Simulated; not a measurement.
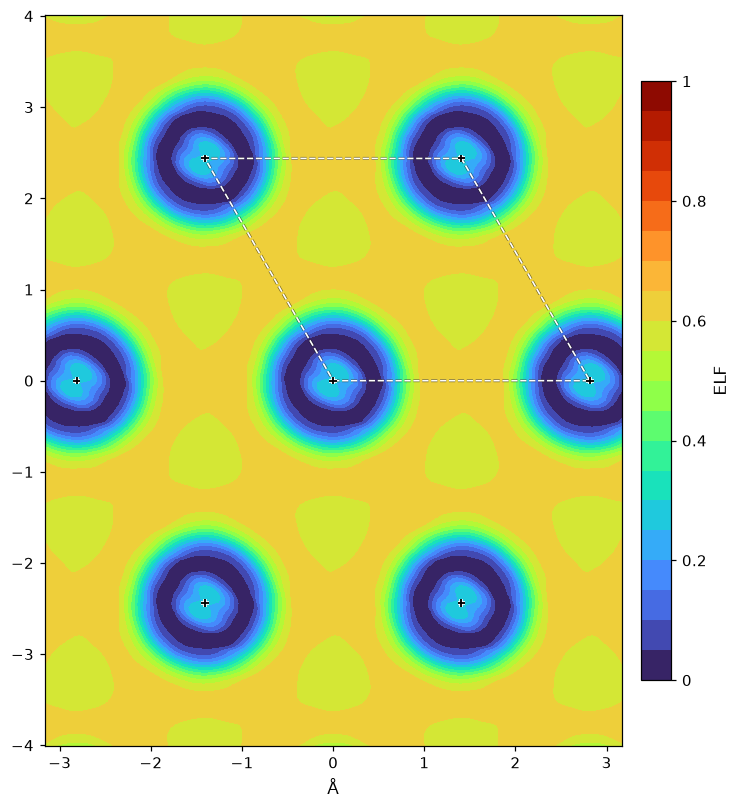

The electron localisation function on a plane through atoms (crosses mark nuclei in the plane).

Theory: DFT PBE+D3(BJ), scalar-relativistic, plane waves, PAW.

Candidates:
A. H6C6BrN, a = 6.11 Å, b = 6.57 Å, c = 7.87 Å, α = 90.00°, β = 92.56°, γ = 90.00°. Space group P2₁/m.
B. Al, a = 2.81 Å, b = 2.81 Å, c = 9.24 Å, α = 90.00°, β = 90.00°, γ = 120.00°. Space group P6₃/mmc; a cell that goes back to a database of computed crystals (as listed there, or changed since), not necessarily the ambient phase.

Question: Which system is this?

Answer: Candidate B: Al on the (001) plane of the conventional cell, which holds Al. Al–Al (2.81 Å): the ELF peaks at about 0.65 between the atoms.

Run times: of two timed runs behind this (PBE+D3(BJ) cell relaxation), the shorter took 39 s of wall time and the longer 1.7 min, on 1 to 4 threads of Arm Neoverse V1 or Arm Neoverse V2. Shared hosts; development build.
